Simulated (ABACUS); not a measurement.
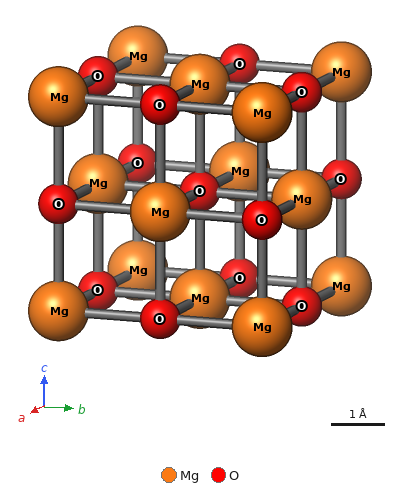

*The input geometry (ball-and-stick view of the cell 4 times as large as that of the calculation, set on its symmetry axes, seen slightly off an axis).*

# Geometry relaxation, with input and output: MgO (part 1 of 2)

The run: geometry relaxation of MgO (Fm-3m, 2 atoms in the cell). Method and program: Kohn-Sham DFT of a periodic cell, TM, SG15 ONCV 1.2 PBE, no spin polarisation (ABACUS 3.10.1).

The structure derives from a Materials Project entry.

Input
```
INPUT_PARAMETERS
suffix              MgO
calculation         cell-relax
basis_type          pw
pseudo_dir          ./
symmetry            1
dft_functional      MGGA_X_TM+MGGA_C_TM
ecutwfc             97
pseudo_rcut         10
nspin               1
nbands              12
ks_solver           dav
smearing_method     fd
smearing_sigma      0.00367493
scf_thr             1e-08
scf_nmax            100
mixing_type         broyden
mixing_beta         0.7
cal_force           1
cal_stress          1
mixing_tau          1
relax_nmax          60
force_thr_ev        0.01
relax_method        cg
out_stru            1
stress_thr          0.5
kpar                4
```

File STRU
```
ATOMIC_SPECIES
Mg 24.3050 Mg_ONCV_PBE-1.2.upf
O 15.9990 O_ONCV_PBE-1.2.upf

LATTICE_CONSTANT
1.8897261246

LATTICE_VECTORS
0.0000000000 2.0970013927 2.0970013927
2.0970013927 0.0000000000 2.0970013927
2.0970013927 2.0970013927 0.0000000000

ATOMIC_POSITIONS
Cartesian

Mg
0.0
1
0.0000000000 0.0000000000 0.0000000000 1 1 1

O
0.0
1
2.0970013927 2.0970013927 2.0970013927 1 1 1
```

File KPT
```
K_POINTS
0
Gamma
7 7 7 0 0 0
```

Launch command:
```bash
OMP_NUM_THREADS=1 mpirun -np 4 abacus > log
```

Log
```
ABACUS v3.10.1

               Atomic-orbital Based Ab-initio Computation at UStc

 ------------------------------------------------------------------------------------

 READING GENERAL INFORMATION
                           global_out_dir = OUT.MgO/
                           global_in_card = INPUT
                               pseudo_dir = ./
                              orbital_dir =
                                    DSIZE = 4
                                    GSIZE = 1

 READING UNITCELL INFORMATION
                                    ntype = 2
                  lattice constant (Bohr) = 1.88973
              lattice constant (Angstrom) = 1

 READING ATOM TYPE 1
                               atom label = Mg
                      L=0, number of zeta = 1
                      L=1, number of zeta = 1
                      L=2, number of zeta = 1
             number of atom for this type = 1

 READING ATOM TYPE 2
                               atom label = O
                      L=0, number of zeta = 1
                      L=1, number of zeta = 1
                      L=2, number of zeta = 1
             number of atom for this type = 1

                        TOTAL ATOM NUMBER = 2
CARTESIAN COORDINATES ( UNIT =       1.889726124600 Bohr ).
    atom                   x                   y                   z     mag                  vx                  vy                  vz
tauc_Mg1            0.0000000000        0.0000000000        0.0000000000  0.0000        0.0000000000        0.0000000000        0.0000000000
tauc_O1            2.0970013927        2.0970013927        2.0970013927  0.0000        0.0000000000        0.0000000000        0.0000000000

                          Volume (Bohr^3) = 124.458
                             Volume (A^3) = 18.4427

 Lattice vectors: (Cartesian coordinate: in unit of a_0)
                   +0              +2.097              +2.097
               +2.097                  +0              +2.097
               +2.097              +2.097                  +0
 Reciprocal vectors: (Cartesian coordinate: in unit of 2 pi/a_0)
            -0.238436           +0.238436           +0.238436
            +0.238436           -0.238436           +0.238436
            +0.238436           +0.238436           -0.238436
 The esolver type has been set to : ksdft_pw

                PAO radial cut off (Bohr) = 10

 Read in pseudopotential file is Mg_ONCV_PBE-1.2.upf
                     pseudopotential type = NC
          exchange-correlation functional = PBE
                 nonlocal core correction = 0
                        valence electrons = 10
                                     lmax = 1
                           number of zeta = 0
                     number of projectors = 4
                           L of projector = 0
                           L of projector = 0
                           L of projector = 1
                           L of projector = 1
 XC functional updated to : MGGA_X_TM+MGGA_C_TM
          exchange-correlation functional = MGGA_X_TM+MGGA_C_TM
                PAO radial cut off (Bohr) = 10

 Read in pseudopotential file is O_ONCV_PBE-1.2.upf
                     pseudopotential type = NC
          exchange-correlation functional = PBE
                 nonlocal core correction = 0
                        valence electrons = 6
                                     lmax = 1
                           number of zeta = 0
                     number of projectors = 4
                           L of projector = 0
                           L of projector = 0
                           L of projector = 1
                           L of projector = 1
 XC functional updated to : MGGA_X_TM+MGGA_C_TM
          exchange-correlation functional = MGGA_X_TM+MGGA_C_TM
     initial pseudo atomic orbital number = 0

 SETUP THE ELECTRONS NUMBER
            electron number of element Mg = 10
      total electron number of element Mg = 10
             electron number of element O = 6
       total electron number of element O = 6
            AUTOSET number of electrons:  = 16
                           occupied bands = 8
                                   NBANDS = 12
                                   NLOCAL = 18

%%%%%%%%%%%%%%%%%%%%%%%%%%%%%%%%%%%%%%%%%%%%%%%%%%%%%%%%%%%%%%%%%%%%%%%%%%%%%%%%%%%%%%%%%%%%%%%%%%%%%%%%%%
 Warning: the number of valence electrons in pseudopotential > 2 for Mg: [Ne] 3s2
 Pseudopotentials with additional electrons can yield (more) accurate outcomes, but may be less efficient.
 If you're confident that your chosen pseudopotential is appropriate, you can safely ignore this warning.
%%%%%%%%%%%%%%%%%%%%%%%%%%%%%%%%%%%%%%%%%%%%%%%%%%%%%%%%%%%%%%%%%%%%%%%%%%%%%%%%%%%%%%%%%%%%%%%%%%%%%%%%%%

 SETUP THE PLANE WAVE BASIS
 energy cutoff for charge/potential (unit:Ry) = 388
            fft grid for charge/potential = [ 36, 36, 36 ]
                        fft grid division = [ 1, 1, 1 ]
        big fft grid for charge/potential = [ 36, 36, 36 ]
                                     nbxx = 46656
                                     nrxx = 46656

 SETUP PLANE WAVES FOR CHARGE/POTENTIAL
                    number of plane waves = 16145
                         number of sticks = 847

 PARALLEL PW FOR CHARGE/POTENTIAL
     PROC   COLUMNS(POT)             PW
        1            847          16145
 --------------- sum -------------------
        1            847          16145
                            number of |g| = 208
                                  max |g| = 35.0206
                                  min |g| = 0

----------- Double Check Mixing Parameters Begin ------------
mixing_type: broyden
mixing_beta: 0.7
mixing_gg0: 1
mixing_gg0_min: 0.1
mixing_ndim: 8
----------- Double Check Mixing Parameters End ------------

 LATTICE VECTORS: (CARTESIAN COORDINATE: IN UNIT OF A0)
                   +0              +2.097              +2.097
               +2.097                  +0              +2.097
               +2.097              +2.097                  +0
                       right hand lattice = 1
                                   NORM_A = 2.96561
                                   NORM_B = 2.96561
                                   NORM_C = 2.96561
                           ALPHA (DEGREE) = 60
                           BETA  (DEGREE) = 60
                           GAMMA (DEGREE) = 60

 The lattice vectors have been changed (STRU_SIMPLE.cif)

(for optimal symmetric configuration:)
                             BRAVAIS TYPE = 3
                     BRAVAIS LATTICE NAME = 03. Cubic F (face-centered)
                                    ibrav = 3
                                    IBRAV = 3
                                  BRAVAIS = FACE CENTERED CUBIC
                       LATTICE CONSTANT A = 4.194
Original cell was already a primitive cell.
                        ROTATION MATRICES = 48
              PURE POINT GROUP OPERATIONS = 48
                   SPACE GROUP OPERATIONS = 48
                              POINT GROUP = O_h
               POINT GROUP IN SPACE GROUP = O_h

 SETUP K-POINTS
                                    nspin = 1
                   Input type of k points = Monkhorst-Pack(Gamma)
                                   nkstot = 343
                       right hand lattice = 1
(for reciprocal lattice: )
                             BRAVAIS TYPE = 2
                     BRAVAIS LATTICE NAME = 02. Cubic I (body-centered)
                                    ibrav = 2
                       right hand lattice = 1
(for k-lattice: )
                             BRAVAIS TYPE = 2
                     BRAVAIS LATTICE NAME = 02. Cubic I (body-centered)
                                    ibrav = 2
                       right hand lattice = 1
                        ROTATION MATRICES = 48
                               nkstot_ibz = 20
K-POINTS REDUCTION ACCORDING TO SYMMETRY
     IBZ    DIRECT_X    DIRECT_Y    DIRECT_Z  WEIGHT  ibz2bz
       1  0.00000000  0.00000000  0.00000000  0.0029       0
       2  0.14285714  0.14285714  0.14285714  0.0233       1
       3  0.28571429  0.28571429  0.28571429  0.0233       2
       4  0.42857143  0.42857143  0.42857143  0.0233       3
       5  0.14285714  0.14285714  0.00000000  0.0175       8
       6  0.28571429  0.14285714  0.28571429  0.0700       9
       7  0.42857143  0.28571429  0.42857143  0.0700      10
       8 -0.42857143  0.42857143  0.42857143  0.0700      11
       9  0.42857143  0.28571429  0.28571429  0.0700      12
      10  0.28571429  0.14285714  0.14285714  0.0350      13
      11  0.28571429  0.28571429  0.00000000  0.0175      16
      12  0.42857143  0.42857143  0.14285714  0.0700      17
      13 -0.28571429  0.42857143  0.42857143  0.0700      18
      14 -0.42857143  0.28571429  0.28571429  0.0350      19
      15  0.42857143  0.42857143  0.00000000  0.0175      24
      16 -0.14285714  0.42857143  0.42857143  0.0350      25
      17  0.42857143  0.28571429  0.14285714  0.0700      66
      18 -0.42857143  0.42857143  0.28571429  0.1399      67
      19 -0.42857143  0.42857143  0.14285714  0.0700      74
      20 -0.28571429  0.42857143  0.28571429  0.0700      75

                               nkstot now = 20
[... K-POINTS DIRECT COORDINATES: 20 rows ...]

           k-point number in this process = 5
       minimum distributed K point number = 5
[... stars of the k points ...]

[... K-POINTS CARTESIAN COORDINATES: 5 rows ...]

[... K-POINTS DIRECT COORDINATES: 5 rows ...]

 SETUP PLANE WAVES FOR WAVE FUNCTIONS
     energy cutoff for wavefunc (unit:Ry) = 97
              fft grid for wave functions = [ 36, 36, 36 ]
                    number of plane waves = 2421
                         number of sticks = 241

 PARALLEL PW FOR WAVE FUNCTIONS
     PROC   COLUMNS(POT)             PW
        1            241           2421
 --------------- sum -------------------
        1            241           2421

 SETUP NONLOCAL PSEUDOPOTENTIALS IN PLANE WAVE BASIS
 Mg non-local projectors:
 projector 1 L=0
 projector 2 L=0
 projector 3 L=1
 projector 4 L=1
 O non-local projectors:
 projector 1 L=0
 projector 2 L=0
 projector 3 L=1
 projector 4 L=1
      TOTAL NUMBER OF NONLOCAL PROJECTORS = 16

 Init Non-Local PseudoPotential table :
 Init Non-Local-Pseudopotential done.

                                     npwx = 2015

 -------------------------------------------
 STEP OF RELAXATION : 1
 -------------------------------------------
                                 init_chg = atomic

 PW ALGORITHM --------------- ION=   1  ELEC=   1--------------------------------

 Density error is 0.377214613571
                          Error Threshold = 0.01
----------------------------------------------------------
     Energy           Rydberg                 eV
----------------------------------------------------------
 E_KohnSham     -140.5329237782      -1912.0485199826
 E_Harris       -140.0180723335      -1905.0436067120
 E_Fermi        0.8298164815         11.2902324426
----------------------------------------------------------

 PW ALGORITHM --------------- ION=   1  ELEC=   2--------------------------------

 Density error is 0.137714739209
                          Error Threshold = 0.00235759133482
----------------------------------------------------------
     Energy           Rydberg                 eV
----------------------------------------------------------
 E_KohnSham     -140.6531691146      -1913.6845417165
 E_Harris       -141.6858424399      -1927.7347831128
 E_Fermi        0.8392593196         11.4187088459
----------------------------------------------------------

 PW ALGORITHM --------------- ION=   1  ELEC=   3--------------------------------

 Density error is 0.00272697604876
                          Error Threshold = 0.000860717120059
----------------------------------------------------------
     Energy           Rydberg                 eV
----------------------------------------------------------
 E_KohnSham     -140.6869752586      -1914.1444979024
 E_Harris       -140.5737870150      -1912.6044928429
 E_Fermi        0.8130051646         11.0615027425
----------------------------------------------------------

 PW ALGORITHM --------------- ION=   1  ELEC=   4--------------------------------

 Density error is 0.000298121954395
                          Error Threshold = 1.70436003047e-05
----------------------------------------------------------
     Energy           Rydberg                 eV
----------------------------------------------------------
 E_KohnSham     -140.6878169696      -1914.1559499673
 E_Harris       -140.6783117863      -1914.0266253141
 E_Fermi        0.8097334625         11.0169889514
----------------------------------------------------------

 PW ALGORITHM --------------- ION=   1  ELEC=   5--------------------------------

 Density error is 7.74736875517e-06
                          Error Threshold = 1.86326221497e-06
----------------------------------------------------------
     Energy           Rydberg                 eV
----------------------------------------------------------
 E_KohnSham     -140.6878727499      -1914.1567088976
 E_Harris       -140.6827143216      -1914.0865248804
 E_Fermi        0.8099570314         11.0200307621
----------------------------------------------------------

 PW ALGORITHM --------------- ION=   1  ELEC=   6--------------------------------
```
